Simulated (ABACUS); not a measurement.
## TlCl: 7 runs along one coordinate

System: TlCl (Pm-3m, 2 atoms in the cell).
Method: Kohn-Sham DFT of a periodic cell, PBEsol, PseudoDojo NC SR 0.4.1 PBEsol standard, no spin polarisation (ABACUS 3.10.1).

The 7 runs differ only in the geometry, by an even scaling of the cell at fixed fractional positions. The structure derives from an entry of the Crystallography Open Database.

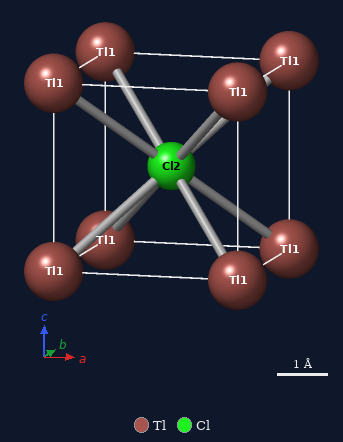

Figure 1. The structure of run 4 (ball-and-stick view of the cell of the calculation, seen slightly off an axis; atoms are numbered from 1 in the order of the input). An atom can appear more than once, as a periodic image.

**The input of run 4**
```
INPUT_PARAMETERS
suffix              TlCl
calculation         scf
basis_type          pw
pseudo_dir          ./
symmetry            1
dft_functional      pbesol
ecutwfc             61
pseudo_rcut         7
nspin               1
nbands              14
ks_solver           dav
smearing_method     fd
smearing_sigma      0.00367493
scf_thr             1e-08
scf_nmax            100
mixing_type         broyden
mixing_beta         0.7
cal_force           1
cal_stress          1
kpar                4
```

**File STRU of run 4**
```
ATOMIC_SPECIES
Tl 204.3800 Tl.upf
Cl 35.4500 Cl.upf

LATTICE_CONSTANT
1.8897261246

LATTICE_VECTORS
3.8340000000 0.0000000000 0.0000000000
0.0000000000 3.8340000000 0.0000000000
0.0000000000 0.0000000000 3.8340000000

ATOMIC_POSITIONS
Direct

Tl
0.0
1
0.0000000000 0.0000000000 0.0000000000 1 1 1

Cl
0.0
1
0.5000000000 0.5000000000 0.5000000000 1 1 1
```

**File KPT of run 4**
```
K_POINTS
0
Gamma
7 7 7 0 0 0
```

Command:
```bash
OMP_NUM_THREADS=1 mpirun -np 4 abacus > log
```

Run 6 differs from it as follows:
```diff
-3.8340000000 0.0000000000 0.0000000000
-0.0000000000 3.8340000000 0.0000000000
-0.0000000000 0.0000000000 3.8340000000
+3.8844531542 0.0000000000 0.0000000000
+0.0000000000 3.8844531542 0.0000000000
+0.0000000000 0.0000000000 3.8844531542
```

**Results, with one run withheld**

| run | volume per atom (Å³) | free energy per atom, from the lowest run given (meV) | pressure (GPa) | gap on the mesh (eV) |
| --- | --- | --- | --- | --- |
| 1 | 26.488 | 0.00 | 0.28 | 2.34 |
| 2 | 27.052 | 0.07 | −0.35 | 2.37 |
| 3 | 27.615 | 2.23 | −0.91 | 2.40 |
| 4 | 28.179 | 6.22 | −1.40 | 2.42 |
| 5 | 28.743 | 11.81 | −1.82 | 2.45 |
| 6 | 29.306 | ? | ? | ? |
| 7 | 29.870 | 27.03 | −2.52 | 2.49 |

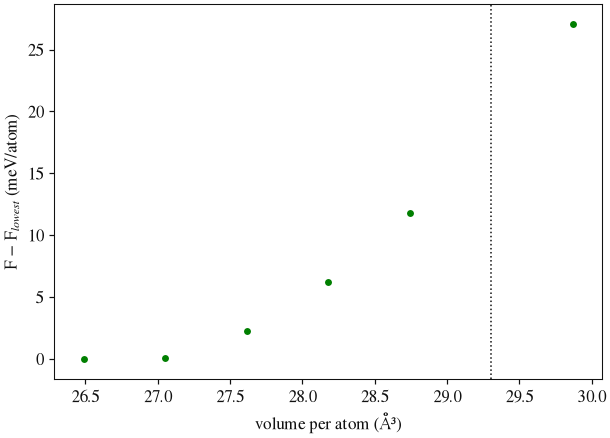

Figure 2. Free energy per atom of the runs given; the dotted line marks run 6.

Fit the runs given and predict run 6.

A cubic polynomial in V^(−2/3) (the Birch–Murnaghan form), fitted to the 6 runs given, misses them by under 0.01 meV per atom. With x = V^(−2/3) − 0.10857 Å⁻², it reads F = 4.4176 − 2854.6 x + 4.2912e+05 x² + 2.4305e+06 x³ (meV per atom). At run 6 it gives 18.80 meV per atom, and the run itself gives 18.81. The slope of the fit gives a pressure −dF/dV of −2.17 GPa there, and the run prints −2.20 GPa. The fit has its minimum at 26.748 Å³ per atom, where V d²F/dV² gives 30.1 GPa: the bulk modulus at this level, since symmetry fixes the shape and the positions. The gap on the mesh goes, without turning, from 2.34 eV in run 1 to 2.49 eV in run 7; run 6 has 2.47 eV. These are gaps of this functional on this mesh, which can miss the band edges; they aren't the measured gap.

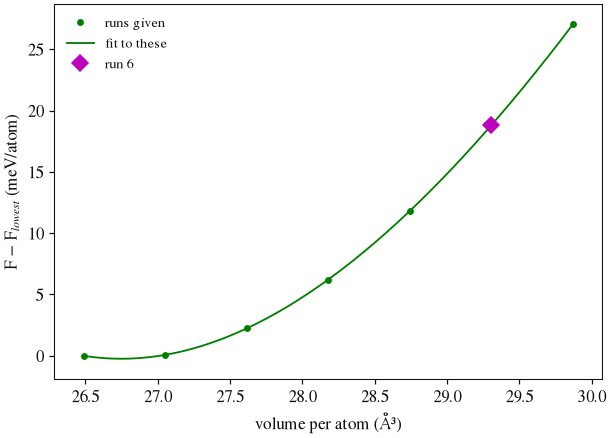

Figure 3. The fit and the withheld run.

**Some lines of the output (run 6)**
```
[...]
                             Volume (A^3) = 58.6124
 E_Fermi        0.4048646816         5.5084665892
 E_Fermi        0.4482728937         6.0990656134
 E_Fermi        0.4286183213         5.8316514364
 E_Fermi        0.4317077760         5.8736856246
 E_Fermi        0.4311787162         5.8664873964
 E_Fermi        0.4309415282         5.8632602883
 E_Fermi        0.4309884017         5.8638980348
 E_KS(sigma->0) -154.2298427635      -2098.4046632277
 E_Fermi        0.4310264149         5.8644152309
 final etot is -2098.4046632 eV
 EFERMI = 5.8644152309 eV
 TOTAL-PRESSURE: -21.965209 KBAR
 !FINAL_ETOT_IS -2098.4046632277163553 eV
```

Notes: Spin–orbit coupling is left out, which matters for Tl.

Run times: 7 timed runs behind this (PBEsol equation of state; inputs of 2 atoms) took 2.7 to 3.9 s of wall time each (median 3.3 s), on 4 MPI ranks of Intel Xeon 6975P-C (Granite Rapids). The hosts were shared, so the times are rough.
